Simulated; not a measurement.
# Pt2W (Immm): further runs

Runs on Pt2W. Level: LDA. Tasks: single point, equation of state.

Everything below comes from runs of the program. Logs are shortened: lines on timing, memory, paths and dates and some standing lists are left out, and cuts for length are marked.

### Step 1. The crystal as given

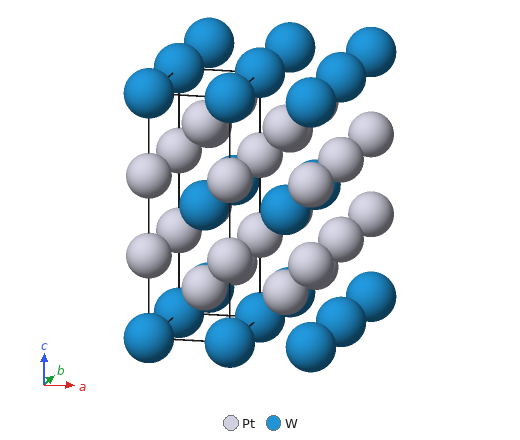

The structure, seen slightly off an axis (platinum light grey, tungsten blue).

The cell comes from a database or a generator and needn't be the stable form of this composition.

### Step 2. Single point, LDA, 14.30 Å³/atom (volume scaled by 0.94)

input.yaml reads:

```yaml
crystal:
  lattice:
    - [-1.3580651201, 1.9417385137, 4.0684785496]
    - [1.3580651201, -1.9417385137, 4.0684785496]
    - [1.3580651201, 1.9417385137, -4.0684785496]
  atoms:
    - { symbol: Pt, position: [0.3367753, 0.3367753, 0.0] }
    - { symbol: Pt, position: [0.6632247, 0.6632247, 0.0] }
    - { symbol: W, position: [0.0, 0.0, 0.0] }
hamiltonian:
  xc: lda
  pseudopotentials: { kind: paw }
kpoints:
  mp_grid: { grid: [12, 12, 12] }
scf:
  occupations: { method: fermi_dirac, width: 0.05 }
output:
  forces: true
  stress: true
  eigenvalues: true
```

Potentials or basis: built-in PAW.

Command:

```console
$ dft run input.yaml --threads 2 --pin off --max-ram 5632MiB --backend cpu --events-out ev --progress --plain --runs-dir out
```

Output:

```text
Warning: RAYON_NUM_THREADS=2 ignored (pool sized by the plan → 2); use --threads N
basis.fft_grid_basis auto: the FFT boxes are laid along the combinations [[1, 0, 1], [0, 1, 1], [0, 0, 1]] of the cell's own vectors, 3.883, 2.716 and 4.708 Å long. The dense box has 27×20×32 points. Along the cell's own vectors, as sized, it would have 32×32×32, 1.90 times as many. Of the 8 symmetry operations that the crystal satisfies within crystal.symmetry.tolerance (time reversal apart; of a slab, those that keep its plane) the dense box along the cell's own vectors carries 8, and the one as laid loses 6 of those. basis.fft_grid_basis: typed keeps the cell's own vectors: state it where this run's energies or levels are differenced outside the engine with another run's, or held beside a run that keeps those vectors.
Engine: dft, aarch64-unknown-linux-gnu
Pseudopotentials: kind: paw
Pseudopotential: Pt, paw, valence charge 18, recommended cutoff 420 eV (normal), Pt.paw
Pseudopotential: W, paw, valence charge 14, recommended cutoff 420 eV (normal), W.paw
Functional definition: SPW92
  exchange = slater_x
  correlation = pw_c
Crystal: 3 atoms, lattice volume = 42.914 Å³
Basis set: ecut = 420 eV, 843 PW (Γ), FFT grids on a1+a3, a2+a3, a3
Bands: 30, of which v1, the nominal top of the filled ones, is band 25 counted from 1 (24 counted from 0)
Symmetry: 8 space group operations
Space group: Immm (ITA 71), of the structure as read, at distance tolerance 3.5e-5 Å
k-points: 280 of 1728
Non-local potential: Pt, projectors of the file, l = 0: 3, l = 1: 2, l = 2: 2, l = 3: 1
Non-local potential: W, projectors of the file, l = 0: 3, l = 1: 2, l = 2: 2, l = 3: 1
PAW form: soft (Blöchl's): semilocal exchange-correlation on the pseudo side does not see the compensation charge
PAW frozen core: Pt, regenerated for the run's functional, and the local potential with it (the file was generated under x = pbe(κ = 0.804, μ = 0.2195149727645171), c = pbe(β = 0.06672455060314922))
PAW frozen core: W, regenerated for the run's functional, and the local potential with it (the file was generated under x = pbe(κ = 0.804, μ = 0.2195149727645171), c = pbe(β = 0.06672455060314922))
PAW one-centre angular grid: Pt, 590 points (default); XC on 64 Gauss nodes
PAW one-centre angular grid: W, 590 points (default); XC on 64 Gauss nodes
Initial density: superposition of atomic densities (neutral atoms: chi_scale 0, normalization atom), corrected by the library's trained network
Initial wavefunctions: pseudopotential atomic-orbital guess
Functional: x = slater, c = lda
SCF iter   1: F=—  HF=-34620.968090 eV  |F-HF|=—  |Δ(HF+E_count)|=         —  Δρ=9.41e-3  dr2=2.96e-2  ethr=1.77e-3  ⟨swp⟩=5.9  Hψ=31137  notcnv=0
preconditioner: auto → Kerker (q_TF=auto, 2.799 Å⁻¹)  [metal: Δε(μ)=0.022 eV  Ē_g=7.182 eV  σ=0.050 eV  W_gap=0.11  n_scr=10 (ndim 8)  ℏωp=28.9 eV  f_vac=0.000  D(μ)=1.34/eV (n_scr^D=6)]
SCF iter   2: F=—  HF=-34620.966076 eV  |F-HF|=—  |Δ(HF+E_count)|=   2.01e-3  Δρ=5.00e-3  dr2=7.88e-3  ethr=5.93e-5  ⟨swp⟩=1.7  Hψ=11439  notcnv=0
SCF iter   3: F=—  HF=-34620.964851 eV  |F-HF|=—  |Δ(HF+E_count)|=   1.22e-3  Δρ=5.35e-4  dr2=9.60e-5  ethr=1.58e-5  ⟨swp⟩=1.8  Hψ=10471  notcnv=0
SCF iter   4: F=—  HF=-34620.964832 eV  |F-HF|=—  |Δ(HF+E_count)|=   1.92e-5  Δρ=1.07e-4  dr2=3.73e-6  ethr=1.92e-7  ⟨swp⟩=2.3  Hψ=13148  notcnv=0
iter 5 did not close the SCF: its close was put off for the readings that it lacked (scf_convergence_deferred on its scf_iter line)
SCF iter   5: F=-34620.964832 eV  HF=-34620.964832 eV  |F-HF|=2.74e-8  |Δ(HF+E_count)|=   4.74e-7  Δρ=1.68e-5  dr2=7.85e-8  ethr=7.46e-9  ⟨swp⟩=2.1  Hψ=11159  notcnv=0
SCF iter   6: F=-34620.964832 eV  HF=-34620.964832 eV  |F-HF|=3.57e-9  |Δ(HF+E_count)|=   1.36e-8  Δρ=3.80e-6  dr2=6.34e-9  ethr=1.57e-10  ⟨swp⟩=2.7  Hψ=29603  notcnv=0
SCF 1 converged in 6 iterations: F = -34620.964832 eV  dr2 = 6.34e-9
SCF converged after 6 iterations
Free energy (F): -34620.964832 eV
Harris-Foulkes:  -34620.964832 eV  (|F-HF|=3.57e-9)
Internal energy: -34620.953582 eV  (E = F + TS)
E sigma→0 (E₀):  -34620.959207 eV
Entropy (-TS):   -0.011250 eV (-3.750 meV/atom)
Fermi energy:    25.244842 eV
--- Per-component energies (eV) ---
  E_band       = -273.788001
  E_kinetic    = 1736.186486
  E_local      = -3416.893709  (includes V_loc(G=0)·N_el)
  E_nonlocal   = 417.328868
  E_hartree    = 1280.524857
  E_xc         = -790.714032
  E_vxc        = -850.784171  (∫ρ·V_xc dr)
  E_paw        = -26664.988297  (= ΣΔE_a)
  E_vpaw       = -720.673924  (= ΣTr[D̂ρ^β])
  E_aug_tail   = 0.000260  (compensation charges beyond the density's cutoff)
  E_ewald      = -7183.608906
  E_core_change = 1.210892  (= ΣΔE_core)
  E_smearing   = -0.011250  (= −TS)
  E_closure    = -0.000000  (closes the sum)
  Σ components = -34620.964832   (vs F -34620.964832, Δ=0.00e0)
--- Forces (eV/Å), atoms counted from 1 ---
  atom   1  Pt     0.00000000     0.00000000    -0.10234522
  atom   2  Pt     0.00000000     0.00000000     0.10234522
  atom   3  W      0.00000000     0.00000000     0.00000000
  max |Σ_I F_I| component: 2.78e-17 eV/Å
--- Stress (GPa, compression-positive) ---
       10.837466       0.000000       0.000000
        0.000000       9.518002       0.000000
        0.000000       0.000000      10.424521
  P = ⅓ Tr σ = 10.2600 GPa (102.600 kbar)
--- Band table (eV; the first three rows and the last of 280) ---
  k-point 0: bands = ["-74.1209", "-74.0864", "-49.2517", "-28.4474", "-28.3794", "-28.1652", "-28.1476", "-28.0682", "-27.9941", "-13.5769", "-13.5299", "-12.9256", "14.1179", "18.3570", "19.0098", "19.6686", "19.8865", "20.5308", "20.7900", "21.1029", "21.8433", "22.5416", "22.8778", "22.8960", "23.8629", "24.3684", "26.7573", "27.9719", "29.4358", "31.6824"]
  k-point 1: bands = ["-74.1191", "-74.0862", "-49.2473", "-28.4456", "-28.3731", "-28.1682", "-28.1514", "-28.0804", "-28.0178", "-13.5690", "-13.5254", "-12.9934", "14.4289", "18.5508", "19.1824", "19.6186", "19.7171", "20.5097", "20.5754", "21.0515", "21.9654", "22.2382", "22.6287", "22.8693", "24.4287", "24.5086", "26.4842", "27.9375", "30.1263", "32.0102"]
  k-point 2: bands = ["-74.1141", "-74.0856", "-49.2353", "-28.4396", "-28.3555", "-28.1811", "-28.1753", "-28.1006", "-28.0791", "-13.5484", "-13.5118", "-13.1751", "15.2753", "19.0542", "19.1999", "19.3641", "19.5449", "20.4423", "20.4596", "20.8764", "21.7545", "22.0830", "22.9395", "23.0578", "24.6515", "24.9087", "26.1255", "27.5793", "31.6417", "32.1982"]
  k-point 279: bands = ["-74.1105", "-74.0968", "-49.2521", "-28.4038", "-28.3459", "-28.2458", "-28.1407", "-28.0861", "-27.9761", "-13.5917", "-13.5256", "-12.9241", "16.7892", "16.9772", "17.3374", "17.8401", "19.4711", "20.7945", "20.8543", "21.7492", "21.8701", "22.8174", "22.9898", "23.2512", "24.2237", "26.8516", "27.2088", "27.2862", "27.7684", "28.3639"]
```

It took 7.6 s on 2 threads of Arm Neoverse V1, shared host; peak memory 0.52 GiB.

Results:

- Free energy: -34620.9648 eV
- Pressure: 10.3 GPa
- Largest force: 0.102 eV/Å
- Band gap on the k mesh: none (metal or under the smearing width)

Caveat: the PAW data sets come from PBE, with cores solved anew for the run's functional, which leaves a small shift of forces and pressure.

### Step 3. Single point, LDA, 14.61 Å³/atom (volume scaled by 0.96)

Edit input.yaml of step 2 so:

```diff
@@ -2,5 +2,5 @@
   lattice:
-    - [-1.3580651201, 1.9417385137, 4.0684785496]
-    - [1.3580651201, -1.9417385137, 4.0684785496]
-    - [1.3580651201, 1.9417385137, -4.0684785496]
+    - [-1.3676292741, 1.9554131791, 4.097130751]
+    - [1.3676292741, -1.9554131791, 4.097130751]
+    - [1.3676292741, 1.9554131791, -4.097130751]
   atoms:
@@ -20 +20,5 @@
   eigenvalues: true
+  write_density: true
+  write_potential: true
+  elf: true
+  volumetric_format: npy
```

Potentials or basis: built-in PAW.

Command:

```console
$ dft run input.yaml --threads 2 --pin off --max-ram 5632MiB --backend cpu --events-out ev --progress --plain --runs-dir out
```

Run time: 12 s. Hardware: 2 threads of Arm Neoverse V1, shared host; peak memory 0.53 GiB.

It converged, with:

```yaml
Free_energy: -34621.0006 eV
Pressure: 2.4 GPa
Largest_force: 0.049 eV/Å
Band_gap_on_the_k_mesh: none (metal or under the smearing width)
```

Caveat: the PAW data sets come from PBE, with cores solved anew for the run's functional, which leaves a small shift of forces and pressure.

### Step 4. Single point, LDA, 14.91 Å³/atom (volume scaled by 0.98)

input.yaml reads:

```yaml
crystal:
  lattice:
    - [-1.3770614982, 1.9688992134, 4.1253877181]
    - [1.3770614982, -1.9688992134, 4.1253877181]
    - [1.3770614982, 1.9688992134, -4.1253877181]
  atoms:
    - { symbol: Pt, position: [0.3367753, 0.3367753, 0.0] }
    - { symbol: Pt, position: [0.6632247, 0.6632247, 0.0] }
    - { symbol: W, position: [0.0, 0.0, 0.0] }
hamiltonian:
  xc: lda
  pseudopotentials: { kind: paw }
kpoints:
  mp_grid: { grid: [12, 12, 12] }
scf:
  occupations: { method: fermi_dirac, width: 0.05 }
output:
  forces: true
  stress: true
  eigenvalues: true
```

Command:

```console
$ dft run input.yaml --threads 2 --pin off --max-ram 5632MiB --backend cpu --events-out ev --progress --plain --runs-dir out
```

Wall time 7.4 s (2 threads of Arm Neoverse V1, shared host); peak memory 0.52 GiB.

The run converged. Its results:

- Free energy: -34620.9943 eV
- Pressure: -4.5 GPa
- Band gap on the k mesh: none (metal or under the smearing width)

Caveat: the PAW data sets come from PBE, with cores solved anew for the run's functional, which leaves a small shift of forces and pressure.

### Step 5. Single point, LDA, 15.22 Å³/atom

Edit input.yaml of step 4 so:

```diff
@@ -2,5 +2,5 @@
   lattice:
-    - [-1.3770614982, 1.9688992134, 4.1253877181]
-    - [1.3770614982, -1.9688992134, 4.1253877181]
-    - [1.3770614982, 1.9688992134, -4.1253877181]
+    - [-1.38636625, 1.98220299, 4.153262805]
+    - [1.38636625, -1.98220299, 4.153262805]
+    - [1.38636625, 1.98220299, -4.153262805]
   atoms:
@@ -20 +20,5 @@
   eigenvalues: true
+  write_density: true
+  write_potential: true
+  elf: true
+  volumetric_format: npy
```

Command:

```console
$ dft run input.yaml --threads 2 --pin off --max-ram 5632MiB --backend cpu --events-out ev --progress --plain --runs-dir out
```

Wall time 13 s (2 threads of Arm Neoverse V1, shared host); peak memory 0.54 GiB.

It converged, with:

| Quantity | Value |
| --- | --- |
| Free energy | -34620.9510 eV |
| Pressure | -10.6 GPa |
| Largest force | 0.046 eV/Å |
| Band gap on the k mesh | none (metal or under the smearing width) |

Caveat: the PAW data sets come from PBE, with cores solved anew for the run's functional, which leaves a small shift of forces and pressure.

### Step 6. Single point, LDA, 15.52 Å³/atom (volume scaled by 1.02)

input.yaml reads:

```yaml
crystal:
  lattice:
    - [-1.395547751, 1.9953305447, 4.1807686583]
    - [1.395547751, -1.9953305447, 4.1807686583]
    - [1.395547751, 1.9953305447, -4.1807686583]
  atoms:
    - { symbol: Pt, position: [0.3367753, 0.3367753, 0.0] }
    - { symbol: Pt, position: [0.6632247, 0.6632247, 0.0] }
    - { symbol: W, position: [0.0, 0.0, 0.0] }
hamiltonian:
  xc: lda
  pseudopotentials: { kind: paw }
kpoints:
  mp_grid: { grid: [12, 12, 12] }
scf:
  occupations: { method: fermi_dirac, width: 0.05 }
output:
  forces: true
  stress: true
  eigenvalues: true
```

Potentials or basis: built-in PAW.

Command:

```console
$ dft run input.yaml --threads 2 --pin off --max-ram 5632MiB --backend cpu --events-out ev --progress --plain --runs-dir out
```

It took 8 s on 2 threads of Arm Neoverse V1, shared host; peak memory 0.52 GiB.

Results (log left out):

```yaml
Free_energy: -34620.8747 eV
Pressure: -16.0 GPa
Largest_force: 0.088 eV/Å
Band_gap_on_the_k_mesh: none (metal or under the smearing width)
```

Caveat: the PAW data sets come from PBE, with cores solved anew for the run's functional, which leaves a small shift of forces and pressure.

### Step 7. Single point, LDA, 15.83 Å³/atom (volume scaled by 1.04)

Edit input.yaml of step 6 so:

```diff
@@ -2,5 +2,5 @@
   lattice:
-    - [-1.395547751, 1.9953305447, 4.1807686583]
-    - [1.395547751, -1.9953305447, 4.1807686583]
-    - [1.395547751, 1.9953305447, -4.1807686583]
+    - [-1.4046100033, 2.0082875996, 4.2079172674]
+    - [1.4046100033, -2.0082875996, 4.2079172674]
+    - [1.4046100033, 2.0082875996, -4.2079172674]
   atoms:
```

Command:

```console
$ dft run input.yaml --threads 2 --pin off --max-ram 5632MiB --backend cpu --events-out ev --progress --plain --runs-dir out
```

Run time: 8.1 s. Hardware: 2 threads of Arm Neoverse V1, shared host; peak memory 0.53 GiB.

The run converged. Its results:

- Free energy: -34620.7695 eV
- Pressure: -20.8 GPa
- Largest force: 0.128 eV/Å
- Band gap on the k mesh: none (metal or under the smearing width)

Caveat: the PAW data sets come from PBE, with cores solved anew for the run's functional, which leaves a small shift of forces and pressure.

### Step 8. Single point, LDA, 16.13 Å³/atom (volume scaled by 1.06)

Edit input.yaml of step 7 so:

```diff
@@ -2,5 +2,5 @@
   lattice:
-    - [-1.4046100033, 2.0082875996, 4.2079172674]
-    - [1.4046100033, -2.0082875996, 4.2079172674]
-    - [1.4046100033, 2.0082875996, -4.2079172674]
+    - [-1.4135568051, 2.0210795852, 4.2347200109]
+    - [1.4135568051, -2.0210795852, 4.2347200109]
+    - [1.4135568051, 2.0210795852, -4.2347200109]
   atoms:
```

Command:

```console
$ dft run input.yaml --threads 2 --pin off --max-ram 5632MiB --backend cpu --events-out ev --progress --plain --runs-dir out
```

Wall time 8.3 s (2 threads of Arm Neoverse V1, shared host); peak memory 0.53 GiB.

Results (log left out):

```yaml
Free_energy: -34620.6387 eV
Pressure: -25.0 GPa
Largest_force: 0.164 eV/Å
Band_gap_on_the_k_mesh: none (metal or under the smearing width)
```

Caveat: the PAW data sets come from PBE, with cores solved anew for the run's functional, which leaves a small shift of forces and pressure.

### Step 9. Equation of state, LDA

Potentials or basis: built-in PAW.

No new run: the results of the series are fitted here.

What came out:

```
Equilibrium volume                        : 14.71 Å³/atom
Bulk modulus at fixed shape and positions : 341 GPa
Pressure derivative of the bulk modulus   : 5.0
```

Energy against volume, from the lowest point:
```
volume (Å³/atom)  energy (meV/atom)
          14.305              11.91
          14.609               0.00
          14.914               2.08
          15.218              16.53
          15.522              41.94
          15.827              77.02
          16.131             120.63
```

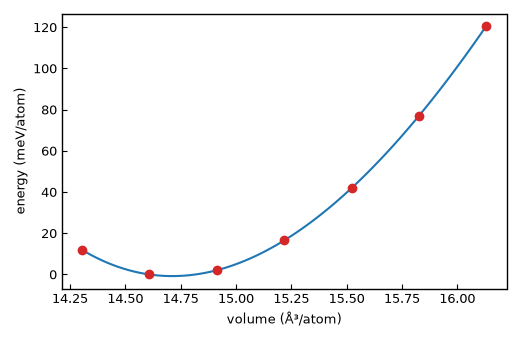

The points and the Birch-Murnaghan fit.

Caveat: the cell was scaled at fixed shape and fractional positions, which overstates the stiffness of a crystal with free parameters, most of all of layers and chains. The run has no spin-orbit coupling, so splittings on Pt, W are missing.
